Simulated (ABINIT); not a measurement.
## Electronic-structure run of C (part 1 of 4)

System: C (4 atoms in the cell).
Method: Kohn-Sham DFT of a periodic cell, AM05, JTH PAW PBE v2.0, no spin polarisation (ABINIT 10.8.3).

The structure derives from an entry of the Crystallography Open Database.

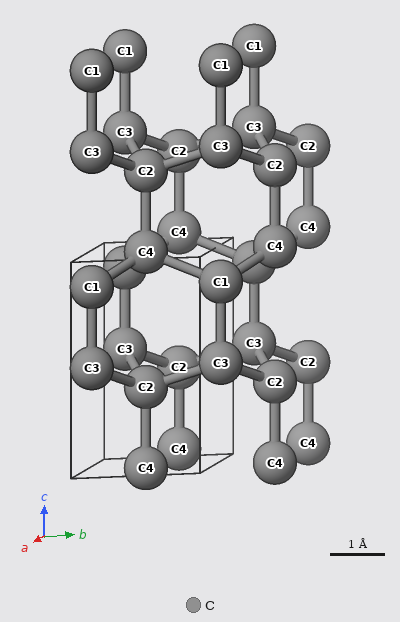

Fig. 1: The structure as given in the input (ball-and-stick view of the cell of the calculation, repeated 2 × 2 × 2, seen slightly off an axis; atoms are numbered from 1 in the order of the input). Near neighbours in the crystal (not all of them lie inside the picture): C has 4 C at 1.54 Å.

### Input file
```
ndtset 2

pp_dirpath "./"
pseudos "C.GGA_PBE-JTH.xml"

acell 2.5221 2.5221 4.1186 Angstrom
rprim
     1.0000000000     0.0000000000     0.0000000000
    -0.5000000000     0.8660254038     0.0000000000
     0.0000000000     0.0000000000     1.0000000000
ntypat 1
znucl 6
natom 4
typat 1 1 1 1
xcart
     2.3830391297     1.3758482828     7.2965868908
    -0.0000000002     2.7516965659     3.4050738824
     2.3830391297     1.3758482828     4.3779521345
    -0.0000000002     2.7516965659     0.4864391261

ecut 20.0
pawecutdg 40.0

ixc -120135

occopt 3
tsmear 0.05 eV

nstep 100

iomode 3
prtwf 0
prteig 0
prtebands 0
prtden1 1

kptopt1 1
ngkpt1 12 12 7
nshiftk1 1
shiftk1 0.0 0.0 0.0
nband1 12
tolvrs1 1.0e-9

iscf2 -2
getden2 1
nband2 16
nbdbuf2 2
tolwfr2 1.0e-12
kptopt2 -7
ndivsm2 5
prteig2 1
prtvol2 -3
kptbounds2
     0.0000000000     0.0000000000     0.0000000000
     0.5000000000     0.0000000000     0.0000000000
     0.3333333333     0.3333333333     0.0000000000
     0.0000000000     0.0000000000     0.0000000000
     0.0000000000     0.0000000000     0.5000000000
     0.5000000000     0.0000000000     0.5000000000
     0.3333333333     0.3333333333     0.5000000000
     0.0000000000     0.0000000000     0.5000000000
```

Command:
```bash
abinit run.abi > log 2>&1
```

### What the program printed
```
.Version 10.8.3 of ABINIT
 DATASET    1 : space group P6_3/m m c (#194); Bravais hP (primitive hexag.)
================================================================================
 Values of the parameters that define the memory need for DATASET  1.
     intxc =       0    ionmov =       0      iscf =      17    lmnmax =       8
     lnmax =       4     mgfft =      32  mpssoang =       2    mqgrid =    3001
     natom =       4  nloc_mem =       2    nspden =       1   nspinor =       1
    nsppol =       1      nsym =      24    n1xccc =       1    ntypat =       1
    occopt =       3   xclevel =       2
       mpw =         662          nfft =       12800          nkpt =          76
 PAW method is used; the additional fine FFT grid is defined by:
   mgfftf=        48    nfftf =     43200
================================================================================
================================================================================

 DATASET    2 : space group P6_3/m m c (#194); Bravais hP (primitive hexag.)
================================================================================
 Values of the parameters that define the memory need for DATASET  2.
     intxc =       0    ionmov =       0      iscf =      -2    lmnmax =       8
     lnmax =       4     mgfft =      32  mpssoang =       2    mqgrid =    3001
     natom =       4  nloc_mem =       2    nspden =       1   nspinor =       1
    nsppol =       1      nsym =      24    n1xccc =       1    ntypat =       1
    occopt =       3   xclevel =       2
       mpw =         671          nfft =       12800          nkpt =          56
 PAW method is used; the additional fine FFT grid is defined by:
   mgfftf=        48    nfftf =     43200
================================================================================
================================================================================

--------------------------------------------------------------------------------
------------- Echo of variables that govern the present computation ------------
--------------------------------------------------------------------------------
 -outvars: echo values of preprocessed input variables --------
            acell      4.7660782622E+00  4.7660782622E+00  7.7830260222E+00 Bohr
              amu      1.20110000E+01
             ecut      2.00000000E+01 Hartree
           getden1          0
           getden2          1
             iscf1         17
             iscf2         -2
              ixc     -120135
           jdtset        1    2
           kptopt1          1
           kptopt2         -7
         kptrlatt       12    0    0      0   12    0      0    0    7
          kptrlen1     5.44811822E+01
          kptrlen2     3.00000000E+01
            natom           4
            nband1         12
            nband2         16
           nbdbuf1          0
           nbdbuf2          2
           ndtset           2
           ndivsm1          0
           ndivsm2          5
            ngfft          20      20      32
          ngfftdg          30      30      48
             nkpt1         76
             nkpt2         56
            nstep         100
             nsym          24
           ntypat           1
           occopt           3
        pawecutdg      4.00000000E+01 Hartree
         pawxcdev           0
        prtebands           0
           prteig1          0
           prteig2          1
           prtvol1          0
           prtvol2         -3
            prtwf           0
            rprim      1.0000000000E+00  0.0000000000E+00  0.0000000000E+00
                      -5.0000000000E-01  8.6602540380E-01  0.0000000000E+00
                       0.0000000000E+00  0.0000000000E+00  1.0000000000E+00
           shiftk1     0.00000000E+00  0.00000000E+00  0.00000000E+00
           shiftk2     5.00000000E-01  5.00000000E-01  5.00000000E-01
          spgroup         194
           tolvrs1     1.00000000E-09
           tolvrs2     0.00000000E+00
           tolwfr1     0.00000000E+00
           tolwfr2     1.00000000E-12
           tsmear      1.83746611E-03 Hartree
            typat      1  1  1  1
           useylm           1
           xangst      1.2610499996E+00  7.2806755623E-01  3.8611874981E+00
                      -4.1699370683E-10  1.4561351132E+00  1.8018874981E+00
                       1.2610499996E+00  7.2806755623E-01  2.3167124991E+00
                      -4.1699370683E-10  1.4561351132E+00  2.5741249914E-01
            xcart      2.3830391303E+00  1.3758482824E+00  7.2965868921E+00
                      -7.8800390213E-10  2.7516965663E+00  3.4050738811E+00
                       2.3830391303E+00  1.3758482824E+00  4.3779521358E+00
                      -7.8800390213E-10  2.7516965663E+00  4.8643912476E-01
             xred      6.6666666633E-01  3.3333333299E-01  9.3749999953E-01
                       3.3333333300E-01  6.6666666632E-01  4.3749999953E-01
                       6.6666666633E-01  3.3333333299E-01  5.6249999979E-01
                       3.3333333300E-01  6.6666666632E-01  6.2499999791E-02
            znucl        6.00000

================================================================================

 chkinp: Checking input parameters for consistency, jdtset=   1.

 chkinp: Checking input parameters for consistency, jdtset=   2.

================================================================================
== DATASET  1 ==================================================================

--- !DatasetInfo
iteration_state: {dtset: 1, }
dimensions: {natom: 4, nkpt: 76, mband: 12, nsppol: 1, nspinor: 1, nspden: 1, mpw: 662, }
cutoff_energies: {ecut:  20.0, pawecutdg:  40.0, }
electrons: {nelect:   1.60000000E+01, charge:   0.00000000E+00, occopt:   3.00000000E+00, tsmear:   1.83746611E-03, }
meta: {optdriver: 0, ionmov: 0, optcell: 0, iscf: 17, paral_kgb: 0, }
...

 Real(R)+Recip(G) space primitive vectors, cartesian coordinates (Bohr,Bohr^-1):
 R(1)=  4.7660783  0.0000000  0.0000000  G(1)=  0.2098161  0.1211374  0.0000000
 R(2)= -2.3830391  4.1275449  0.0000000  G(2)=  0.0000000  0.2422748  0.0000000
 R(3)=  0.0000000  0.0000000  7.7830260  G(3)=  0.0000000  0.0000000  0.1284847
 Unit cell volume ucvol=  1.5310926E+02 bohr^3
 Angles (23,13,12)=  9.00000000E+01  9.00000000E+01  1.20000000E+02 degrees

 Coarse grid specifications (used for wave-functions):

 getcut: wavevector=  0.0000  0.0000  0.0000  ngfft=  20  20  32
         ecut(hartree)=     20.000   => boxcut(ratio)=   2.04231

 Fine grid specifications (used for densities):

 getcut: wavevector=  0.0000  0.0000  0.0000  ngfft=  30  30  48
         ecut(hartree)=     40.000   => boxcut(ratio)=   2.16620

--- Pseudopotential description ------------------------------------------------
- pspini: atom type   1  psp file is ./C.GGA_PBE-JTH.xml
 Pseudopotential format is: paw10
 basis_size (lnmax)=  4 (lmn_size=  8), orbitals=   0   0   1   1
 Spheres core radius: rc_sph= 1.50736703
 Shapefunction is SIN type: shapef(r)=[sin(pi*r/rshp)/(pi*r/rshp)]**2
 Radius for shape functions =  1.30052589
 Compensation charge density is not taken into account in XC energy/potential

   2.79953365E+02                                ecore*ucvol(ha*bohr**3)
--------------------------------------------------------------------------------

================================================================================

--- !BeginCycle
iteration_state: {dtset: 1, }
solver: {iscf: 17, nstep: 100, nline: 4, wfoptalg: 10, }
tolerances: {tolvrs: 1.00E-09, }
...

     iter   Etot(hartree)      deltaE(h)  residm     nres2
 ETOT  1  -22.833003724376    -2.283E+01 1.634E-01 1.626E+01
 ETOT  2  -22.841906968141    -8.903E-03 6.008E-03 1.842E+00
 ETOT  3  -22.838151379018     3.756E-03 1.879E-03 3.014E-02
 ETOT  4  -22.838326153589    -1.748E-04 2.266E-03 2.120E-03
 ETOT  5  -22.838324052197     2.101E-06 5.294E-04 1.765E-04
 ETOT  6  -22.838324543750    -4.916E-07 5.799E-04 5.291E-07
 ETOT  7  -22.838324546808    -3.057E-09 2.608E-04 4.827E-08
 ETOT  8  -22.838324546944    -1.368E-10 6.230E-04 3.585E-10

 At SCF step    8       nres2   =  3.59E-10 < tolvrs=  1.00E-09 =>converged.

 Cartesian components of stress tensor (hartree/bohr^3)
  sigma(1 1)=  4.54820925E-04  sigma(3 2)=  0.00000000E+00
  sigma(2 2)=  4.54820925E-04  sigma(3 1)=  0.00000000E+00
  sigma(3 3)= -3.91445386E-04  sigma(2 1)=  0.00000000E+00

--- !ResultsGS
iteration_state: {dtset: 1, }
comment   : Summary of ground state results
lattice_vectors:
- [  4.7660783,   0.0000000,   0.0000000, ]
- [ -2.3830391,   4.1275449,   0.0000000, ]
- [  0.0000000,   0.0000000,   7.7830260, ]
lattice_lengths: [   4.76608,    4.76608,    7.78303, ]
lattice_angles: [ 90.000,  90.000, 120.000, ] # degrees, (23, 13, 12)
lattice_volume:   1.5310926E+02
convergence: {deltae: -1.368E-10, res2:  3.585E-10, residm:  6.230E-04, diffor: null, }
etotal    :  -2.28383245E+01
entropy   :   0.00000000E+00
fermie    :   4.43671993E-01
cartesian_stress_tensor: # hartree/bohr^3
- [  4.54820925E-04,   0.00000000E+00,   0.00000000E+00, ]
- [  0.00000000E+00,   4.54820925E-04,   0.00000000E+00, ]
- [  0.00000000E+00,   0.00000000E+00,  -3.91445386E-04, ]
pressure_GPa:  -5.0820E+00
xred      :
- [  6.6667E-01,   3.3333E-01,   9.3750E-01,  C]
- [  3.3333E-01,   6.6667E-01,   4.3750E-01,  C]
- [  6.6667E-01,   3.3333E-01,   5.6250E-01,  C]
- [  3.3333E-01,   6.6667E-01,   6.2500E-02,  C]
cartesian_forces: # hartree/bohr
- [ -3.38976207E-28,  -6.52360015E-29,  -5.06444234E-04, ]
- [  1.12992069E-28,  -3.26180008E-28,  -5.06444234E-04, ]
- [ -7.90944484E-28,   1.23948403E-27,   5.06444234E-04, ]
- [  1.01692862E-27,  -8.48068020E-28,   5.06444234E-04, ]
force_length_stats: {min:   5.06444234E-04, max:   5.06444234E-04, mean:   5.06444234E-04, }
...

 Integrated electronic density in atomic spheres:
 ------------------------------------------------
 Atom  Sphere_radius  Integrated_density
    1        1.50737          2.64734563
    2        1.50737          2.64734563
    3        1.50737          2.64734563
    4        1.50737          2.64734563

================================================================================

 ----iterations are completed or convergence reached----

 Mean square residual over all n,k,spin=   19.095E-07; max=  62.301E-05
 reduced coordinates (array xred) for    4 atoms
       0.666666666330      0.333333332991      0.937499999533
       0.333333332997      0.666666666325      0.437499999533
       0.666666666330      0.333333332991      0.562499999791
       0.333333332997      0.666666666325      0.062499999791
 rms dE/dt=  2.2757E-03; max dE/dt=  3.9417E-03; dE/dt below (all hartree)
    1      -0.000000000000     -0.000000000000      0.003941668649
    2      -0.000000000000      0.000000000000      0.003941668649
    3       0.000000000000     -0.000000000000     -0.003941668649
    4      -0.000000000000      0.000000000000     -0.003941668649

 cartesian coordinates (angstrom) at end:
    1      1.26104999958301     0.72806755622783     3.86118749807506
    2     -0.00000000041699     1.45613511320249     1.80188749807506
    3      1.26104999958301     0.72806755622783     2.31671249913946
    4     -0.00000000041699     1.45613511320249     0.25741249913946

 cartesian forces (hartree/bohr) at end:
    1     -0.00000000000000    -0.00000000000000    -0.00050644423364
    2      0.00000000000000    -0.00000000000000    -0.00050644423364
    3     -0.00000000000000     0.00000000000000     0.00050644423364
    4      0.00000000000000    -0.00000000000000     0.00050644423364
 frms,max,avg= 2.9239571E-04 5.0644423E-04   0.000E+00  0.000E+00  0.000E+00 h/b

 cartesian forces (eV/Angstrom) at end:
    1     -0.00000000000000    -0.00000000000000    -0.02604240957275
    2      0.00000000000000    -0.00000000000000    -0.02604240957275
    3     -0.00000000000000     0.00000000000000     0.02604240957275
    4      0.00000000000000    -0.00000000000000     0.02604240957275
 frms,max,avg= 1.5035592E-02 2.6042410E-02   0.000E+00  0.000E+00  0.000E+00 e/A
 length scales=  4.766078262152  4.766078262152  7.783026022164 bohr
              =  2.522100000000  2.522100000000  4.118600000000 angstroms
 Fermi (or HOMO) energy (hartree) =   0.44367   Average Vxc (hartree)=  -0.49625
 Eigenvalues (hartree) for nkpt=  76  k points:
 kpt#   1, nband= 12, wtk=  0.00099, kpt=  0.0000  0.0000  0.0000 (reduced coord)
  -0.41460   -0.19780   -0.11947    0.26605    0.26605    0.37050    0.38753    0.38753
   0.55897    0.55897    0.59905    0.66829
      occupation numbers for kpt#   1
   2.00000    2.00000    2.00000    2.00000    2.00000    2.00000    2.00000    2.00000
   0.00000    0.00000    0.00000    0.00000
 prteigrs : prtvol=0 or 1, do not print more k-points.

--- !EnergyTerms
iteration_state     : {dtset: 1, }
comment             : Components of total free energy in Hartree
kinetic             :  1.37983006465348E+01
hartree             :  1.93660570599830E+00
xc                  : -8.53364545680339E+00
Ewald energy        : -2.55367483014385E+01
psp_core            :  1.82845483873698E+00
local_psp           : -9.34279124810472E+00
PAW spherical_terms :  3.01148642946709E+00
internal            : -2.28383373856094E+01
'-kT*entropy'       :  1.25327081198538E-15
total_energy        : -2.28383373856094E+01
total_energy_eV     : -6.21462819815845E+02
...
```

Time and hardware: the AM05 band structure behind this (4 atoms in its input) took 21 s of wall time on one thread of Arm Neoverse V2. The host was shared with other jobs, which can slow a run.
